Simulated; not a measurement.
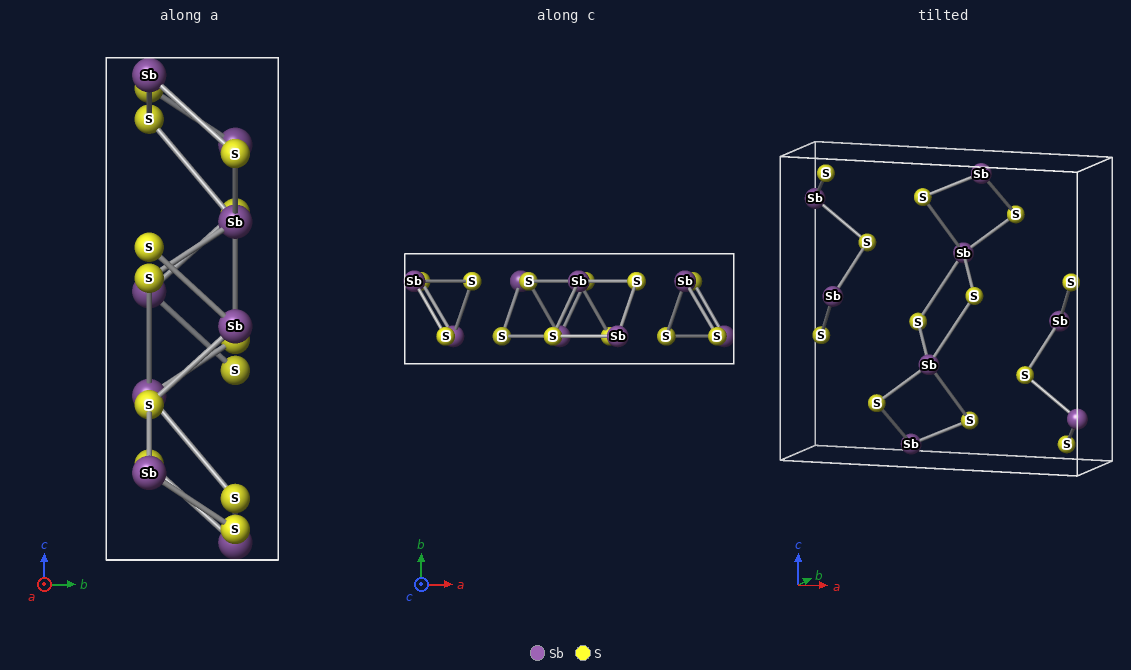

Structure drawing (ball-and-stick), viewed along the a axis, along the c axis and slightly off an axis. Atoms at the boundary of the conventional unit cell (the box) are drawn once for each face, edge or corner they touch.

Unit-cell dimensions: a = 11.474 Å, b = 3.842 Å, c = 11.206 Å, α = 90.00°, β = 90.00°, γ = 90.00°.

A stick is drawn for S–Sb up to 3.17 Å (cut-off distances).

Find the formula by counting the atoms in the cell.

Sb₂S₃. The cell holds 8 Sb, 12 S, counting shared atoms by their share.

Which of the 230 space groups is it?

Pnma (No. 62), with Sb on 4c, Sb on 4c, S on 4c, S on 4c and S on 4c.

Starting structure: a structure listed in the Materials Project. Earlier steps of the study may have refined or changed the cell and positions. A calculation with the program used it as input.

Timing: the run behind this (20 atoms in its input) took 13 s of wall time on one NVIDIA H100 GPU, with 2 threads of AMD EPYC 7R13 (Zen 3). The host was shared, and the program was a development build.
